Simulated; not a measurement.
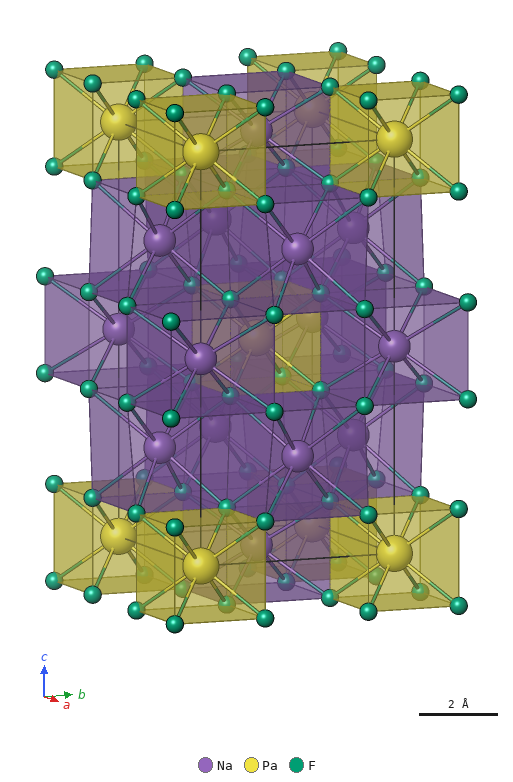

The structure as given in the input (polyhedral view of the cell 2 times as large as that of the calculation, set on its symmetry axes, seen slightly off an axis; polyhedra are completed across the faces of the cell).

# Field-gradient calculation of Na3PaF8 (part 1 of 2)

- system: Na3PaF8 (I4/mmm, 12 atoms in the cell)
- method: DFT, PBE, plane-wave PAW, default files, scalar-relativistic, no spin polarisation

The structure derives from an entry of the Crystallography Open Database. Figures and captions count atoms from 1; the log counts them from 0 in places.

## Log
```
Pa: projections on atomic orbitals take those of the free atom [Xe 4f14 5d10] 5f2 6s2 6p6 6d1 7s2, of charge +0.00 (hamiltonian.pseudopotentials.projection_atoms); the dataset's partial waves leave at most 6.5e-5 of an orbital's norm unspanned inside its sphere
Pa: output.efg is read without spin–orbit coupling, which moves field gradients at and beside such atoms by some per cent and up to a factor of two; PAW files take it under magnetization.noncollinear and magnetization.spin_orbit
Engine: dft, x86_64-unknown-linux-gnu
Pseudopotentials: kind: paw
Pseudopotential: Na, paw, valence charge 9, recommended cutoff 420 eV (normal), Na.paw
Pseudopotential: Pa, paw, valence charge 13, recommended cutoff 420 eV (normal), Pa.paw
Pseudopotential: F, paw, valence charge 7, recommended cutoff 420 eV (normal), F.paw
Functional definition: PBE
  parameter kappa = 0.804
  parameter beta = 0.06672455060314922
  exchange = pbe_x(kappa = kappa, mu = beta*pi^2/3)
  correlation = pbe_c(beta = beta)
Crystal: 12 atoms, lattice volume = 160.607 Å³
Basis set: ecut = 420 eV, 3083 PW (Γ), exchange–correlation on 90×90×90 points (8 copies of the dense FFT grid, shifted against one another)
Bands: 60, of which v1, the nominal top of the filled ones, is band 48 counted from 1 (47 counted from 0)
Symmetry: 16 space group operations
Space group: I4/mmm (ITA 139), of the structure as read, at distance tolerance 5.4e-5 Å
k-points: 18 of 125
Non-local potential: Na, projectors of the file, l = 0: 3, l = 1: 2, l = 2: 1
Non-local potential: Pa, projectors of the file, l = 0: 3, l = 1: 2, l = 2: 2, l = 3: 3
Non-local potential: F, projectors of the file, l = 0: 2, l = 1: 2, l = 2: 1
PAW form: soft (Blöchl's): semilocal exchange-correlation on the pseudo side does not see the compensation charge
PAW one-centre angular grid: Na, 110 points (default); XC on 64 Gauss nodes
PAW one-centre angular grid: Pa, 590 points (default); XC on 64 Gauss nodes
PAW one-centre angular grid: F, 110 points (default); XC on 64 Gauss nodes
Initial density: superposition of atomic densities (neutral atoms: chi_scale 0, normalization atom), corrected by the library's trained network
Initial wavefunctions: pseudopotential atomic-orbital guess
Functional: x = pbe(κ = 0.804, μ = 0.2195149727645171), c = pbe(β = 0.06672455060314922)
SCF iter   1: F=—  HF=-24591.912973 eV  |F-HF|=—  |Δ(HF+E_count)|=         —  Δρ=2.64e-3  dr2=3.59e-3  ethr=1.77e-3  ⟨swp⟩=6.3  Hψ=4130  notcnv=0
preconditioner: auto → Resta (q_TF=auto, 2.504 Å⁻¹)  ε∞=3.9  [insulator: Δε(μ)=4.441 eV  Ē_g=16.083 eV  σ=0.020 eV  W_gap=1.00  n_scr=36 (ndim 8)  ℏωp=27.5 eV  f_vac=0.161  D(μ)=0.00/eV (n_scr^D=0)  ε∞_Penn≈3.9]
SCF iter   2: F=—  HF=-24591.917754 eV  |F-HF|=—  |Δ(HF+E_count)|=   4.78e-3  Δρ=1.37e-3  dr2=6.33e-4  ethr=3.74e-6  ⟨swp⟩=2.0  Hψ=2247  notcnv=0  defer=75
SCF iter   3: F=—  HF=-24591.919723 eV  |F-HF|=—  |Δ(HF+E_count)|=   1.97e-3  Δρ=6.81e-4  dr2=3.90e-4  ethr=6.59e-7  ⟨swp⟩=2.0  Hψ=1908  notcnv=0  defer=75
SCF iter   4: F=—  HF=-24591.920027 eV  |F-HF|=—  |Δ(HF+E_count)|=   3.04e-4  Δρ=9.00e-5  dr2=9.19e-6  ethr=4.06e-7  ⟨swp⟩=2.0  Hψ=1486  notcnv=0  defer=75
SCF iter   5: F=—  HF=-24591.920121 eV  |F-HF|=—  |Δ(HF+E_count)|=   9.42e-5  Δρ=2.83e-5  dr2=1.46e-6  ethr=9.57e-9  ⟨swp⟩=2.2  Hψ=1585  notcnv=0  defer=75
SCF iter   6: F=-24591.920127 eV  HF=-24591.920127 eV  |F-HF|=6.44e-8  |Δ(HF+E_count)|=   5.73e-6  Δρ=6.33e-6  dr2=8.78e-8  ethr=1.04e-10  ⟨swp⟩=12.1  Hψ=8215  notcnv=0
SCF 1 converged in 6 iterations: F = -24591.920127 eV  dr2 = 8.78e-8
  greatest PAW one-centre occupation: 0.999 electrons in one spin orbital (limit 2), on the Na atom at site 1 (counted from 0), in its partial waves of l = 0
SCF converged after 6 iterations
Free energy (F): -24591.920127 eV
Harris-Foulkes:  -24591.920127 eV  (|F-HF|=6.44e-8)
Internal energy: -24591.920127 eV  (E = F + TS)
E sigma→0 (E₀):  -24591.920127 eV
Fermi energy:    4.683120 eV
--- Per-component energies (eV) ---
  E_band       = -947.633585
  E_kinetic    = 2273.079073
  E_local      = -8869.168471  (includes V_loc(G=0)·N_el)
  E_nonlocal   = 1111.122479
  E_hartree    = 3218.004459
  E_xc         = -998.464991
  E_vxc        = -1156.448772  (∫ρ·V_xc dr)
  E_paw        = -14847.825153  (= ΣΔE_a)
  E_vpaw       = -742.253839  (= ΣTr[D̂ρ^β])
  E_aug_tail   = 0.016894  (compensation charges beyond the density's cutoff)
  E_ewald      = -6478.684416
  E_smearing   = -0.000000  (= −TS)
  E_closure    = 0.000000  (closes the sum)
  Σ components = -24591.920127   (vs F -24591.920127, Δ=0.00e0)
--- Forces (eV/Å), atoms counted from 1 ---
  atom   1  Na    -0.00000000     0.00000000    -0.00000000
  atom   2  Na     0.00000000     0.00000000     0.00000000
  atom   3  Na     0.00000000     0.00000000     0.00000000
  atom   4  Pa     0.00000000    -0.00000000    -0.00000000
  atom   5  F      0.17916224     0.17916224     0.19412749
  atom   6  F     -0.17916224     0.17916224     0.19412749
  atom   7  F     -0.17916224    -0.17916224     0.19412749
  atom   8  F      0.17916224    -0.17916224     0.19412749
  atom   9  F      0.17916224    -0.17916224    -0.19412749
  atom  10  F     -0.17916224    -0.17916224    -0.19412749
  atom  11  F     -0.17916224     0.17916224    -0.19412749
  atom  12  F      0.17916224     0.17916224    -0.19412749
  max |Σ_I F_I| component: 1.39e-16 eV/Å
--- Stress (GPa, compression-positive) ---
        3.849869      -0.000000      -0.000000
       -0.000000       3.849869       0.000000
       -0.000000       0.000000       3.896155
  P = ⅓ Tr σ = 3.8653 GPa (38.653 kbar)
--- PAW observables at the nuclei: V_zz in 10²¹ V/m², potentials from the cell's mean, atoms counted from 1 ---
  atom   1  Na V_zz =    -0.106488   η = 0.0000   by run symmetry: allowed   C_q = -0.2678 MHz
            electrostatic potential = -979.265819 V   contact ρ = 5903.832978 e/Å³
  atom   2  Na V_zz =    -0.106488   η = 0.0000   by run symmetry: allowed   C_q = -0.2678 MHz
            electrostatic potential = -979.265819 V   contact ρ = 5903.832978 e/Å³
  atom   3  Na V_zz =    +0.255576   η = 0.0000   by run symmetry: allowed   C_q = +0.6427 MHz
            electrostatic potential = -979.238877 V   contact ρ = 5903.823567 e/Å³
  atom   4  Pa V_zz =    +0.347304   η = 0.0000   by run symmetry: allowed
            electrostatic potential = -20801.628187 V   contact ρ = 33738263.845625 e/Å³
  atom   5  F  V_zz =    +4.394175   η = 0.0084   by run symmetry: allowed
            electrostatic potential = -737.266011 V   contact ρ = 3127.659931 e/Å³
  atom   6  F  V_zz =    +4.394175   η = 0.0084   by run symmetry: allowed
            electrostatic potential = -737.266011 V   contact ρ = 3127.659931 e/Å³
  atom   7  F  V_zz =    +4.394175   η = 0.0084   by run symmetry: allowed
            electrostatic potential = -737.266011 V   contact ρ = 3127.659931 e/Å³
  atom   8  F  V_zz =    +4.394175   η = 0.0084   by run symmetry: allowed
            electrostatic potential = -737.266011 V   contact ρ = 3127.659931 e/Å³
  atom   9  F  V_zz =    +4.394175   η = 0.0084   by run symmetry: allowed
            electrostatic potential = -737.266011 V   contact ρ = 3127.659931 e/Å³
  atom  10  F  V_zz =    +4.394175   η = 0.0084   by run symmetry: allowed
            electrostatic potential = -737.266011 V   contact ρ = 3127.659931 e/Å³
  atom  11  F  V_zz =    +4.394175   η = 0.0084   by run symmetry: allowed
            electrostatic potential = -737.266011 V   contact ρ = 3127.659931 e/Å³
  atom  12  F  V_zz =    +4.394175   η = 0.0084   by run symmetry: allowed
            electrostatic potential = -737.266011 V   contact ρ = 3127.659931 e/Å³
--- Band table (eV; the first three rows and the last of 18) ---
  k-point 0: bands = ["-44.6101", "-44.5870", "-44.5859", "-36.5210", "-18.5829", "-18.4858", "-18.4858", "-17.8452", "-17.6692", "-17.6692", "-17.4787", "-17.1219", "-16.5266", "-16.5130", "-16.5128", "-16.5128", "-16.4879", "-16.4879", "-16.4296", "-16.3810", "-16.3810", "-11.7750", "-11.7448", "-11.7448", "-0.6731", "-0.5638", "-0.3992", "-0.3992", "-0.3325", "-0.2150", "-0.1592", "0.2622", "0.2622", "0.8068", "1.1275", "1.3153", "1.3153", "1.5674", "1.5674", "1.6734", "1.7462", "1.8230", "1.8230", "2.0761", "2.0761", "2.2975", "2.4032", "2.4379", "6.9552", "7.0129", "7.0129", "7.1611", "7.2218", "7.2218", "8.3507", "9.7698", "10.7073", "10.7186", "14.2657", "14.5626"]
  k-point 1: bands = ["-44.6101", "-44.5868", "-44.5861", "-36.5209", "-18.5397", "-18.5021", "-18.4883", "-17.8159", "-17.6803", "-17.6347", "-17.5719", "-17.1803", "-16.5218", "-16.5168", "-16.5055", "-16.4767", "-16.4666", "-16.4564", "-16.4424", "-16.4210", "-16.3591", "-11.7615", "-11.7588", "-11.7405", "-0.5318", "-0.3889", "-0.3706", "-0.3666", "-0.3285", "-0.0273", "0.0408", "0.3009", "0.3525", "0.6546", "1.1588", "1.2740", "1.3311", "1.4069", "1.4141", "1.4945", "1.6213", "1.7841", "1.8779", "1.9481", "2.0889", "2.1632", "2.2399", "2.3549", "6.9874", "7.0024", "7.0253", "7.1728", "7.1783", "7.1983", "8.2834", "10.4258", "10.8439", "10.8743", "13.4350", "14.3644"]
  k-point 2: bands = ["-44.6101", "-44.5865", "-44.5864", "-36.5207", "-18.5396", "-18.5280", "-18.4787", "-17.7626", "-17.6130", "-17.6019", "-17.5737", "-17.3549", "-16.5164", "-16.5079", "-16.5037", "-16.4909", "-16.4812", "-16.4558", "-16.4311", "-16.4048", "-16.3602", "-11.7764", "-11.7333", "-11.7298", "-0.5328", "-0.2145", "-0.1988", "-0.0705", "0.0896", "0.2231", "0.2783", "0.4317", "0.5141", "0.5463", "0.9061", "1.0149", "1.0193", "1.1216", "1.2481", "1.4518", "1.6465", "1.7146", "1.7539", "1.8547", "1.9246", "1.9687", "2.0987", "2.1732", "6.9933", "7.0420", "7.0438", "7.1449", "7.1628", "7.2012", "8.1517", "11.0049", "11.1809", "11.8952", "13.3982", "13.5101"]
  k-point 17: bands = ["-44.6101", "-44.5869", "-44.5860", "-36.5209", "-18.5876", "-18.5690", "-18.5487", "-17.8618", "-17.5387", "-17.4764", "-17.4666", "-17.2224", "-16.5239", "-16.5169", "-16.5165", "-16.4978", "-16.4845", "-16.4845", "-16.4493", "-16.4230", "-16.3718", "-11.7983", "-11.7822", "-11.7593", "-0.6699", "-0.4586", "-0.4493", "-0.2787", "-0.0509", "0.0508", "0.1574", "0.2520", "0.2570", "0.5263", "0.7815", "1.3022", "1.3518", "1.4664", "1.5504", "1.6698", "1.6904", "1.7179", "1.7666", "2.1043", "2.1113", "2.1730", "2.2280", "2.3914", "6.9829", "6.9956", "7.0048", "7.1424", "7.1749", "7.2216", "8.2880", "10.6724", "10.8520", "11.8014", "11.8018", "13.6085"]
--- Löwdin populations: 12 sites ---
  site symbol       q [e]
     0     Na      8.2049
     1     Na      8.2049
     2     Na      8.2035
     3     Pa     11.6553
     4      F      7.4339
     5      F      7.4339
     6      F      7.4339
     7      F      7.4339
     8      F      7.4339
     9      F      7.4339
    10      F      7.4339
    11      F      7.4339
  spilling = 0.002707 (of n_electrons = 96.000000)
```

## File populations.tsv
```
# site	symbol	l	j	q
# orbitals = lowdin
# n_electrons = 96.000000
# spilling = 0.002707
# projection_atom_Pa: [Xe 4f14 5d10] 5f2 6s2 6p6 6d1 7s2
0	Na	0_2S	-	1.987194
0	Na	0_3S	-	0.221090
0	Na	1_2P	-	5.996598
1	Na	0_2S	-	1.987194
1	Na	0_3S	-	0.221090
1	Na	1_2P	-	5.996598
2	Na	0_2S	-	1.987252
2	Na	0_3S	-	0.219691
2	Na	1_2P	-	5.996588
3	Pa	0_6S	-	1.928170
3	Pa	0_7S	-	0.310503
3	Pa	1_6P	-	5.941384
3	Pa	2_6D	-	2.027430
3	Pa	3_5F	-	1.447777
4	F	0_2S	-	1.864872
4	F	1_2P	-	5.569077
5	F	0_2S	-	1.864872
5	F	1_2P	-	5.569077
6	F	0_2S	-	1.864872
6	F	1_2P	-	5.569077
7	F	0_2S	-	1.864872
7	F	1_2P	-	5.569077
8	F	0_2S	-	1.864872
8	F	1_2P	-	5.569077
9	F	0_2S	-	1.864872
9	F	1_2P	-	5.569077
10	F	0_2S	-	1.864872
10	F	1_2P	-	5.569077
11	F	0_2S	-	1.864872
11	F	1_2P	-	5.569077
```

Timing: a run of the calculation behind this (12 atoms in its input) took 7.9 s (wall time) on one thread of Intel Xeon 6975P-C (Granite Rapids). Command: `dft run input.yaml --threads 1 --pin off --max-ram 3072MiB --backend cpu --events-out ev --progress --plain --runs-dir out`. The host was shared, and the program was a development build.
